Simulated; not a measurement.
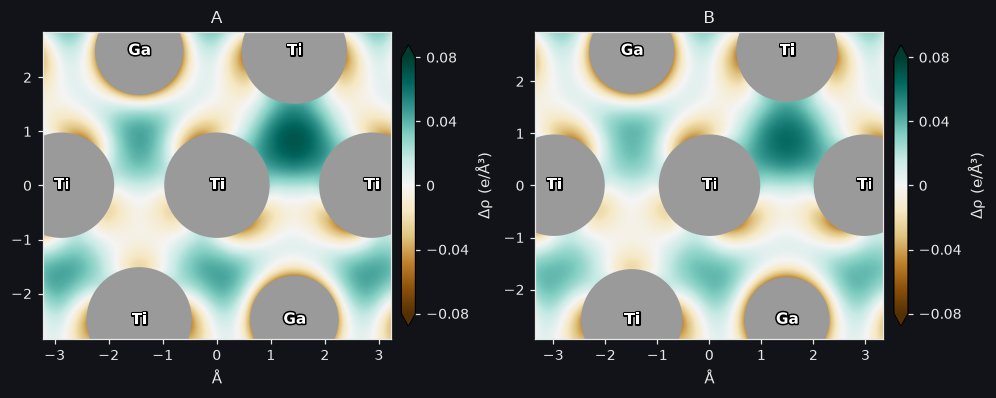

Ti3Ga: deformation density on the (001) plane of the conventional cell at two volumes, with the same fractional coordinates and one colour scale. Grey discs cover the cores.

Space group P6_3/mmc; not relaxed (largest force 0.3 eV/Å).

Method: DFT PBE, scalar-relativistic, plane waves, PAW.

Question: Which panel is the larger cell, by how much, and what changes?

Answer: B is the larger cell: B has 112 % of the volume of A.
From A to B, Ga–Ti goes from 2.85 to 2.96 Å, and Δρ at its midpoint from +0.010 to +0.009 e/Å³.
The pressure is −1 GPa in A and −11 GPa in B.
The rearranged charge is 0.18 e an atom in A and 0.19 e in B.

Run times: 72 s (base cell) and 72 s (scaled cell), on 2 threads of Arm Neoverse N1, on a shared host.
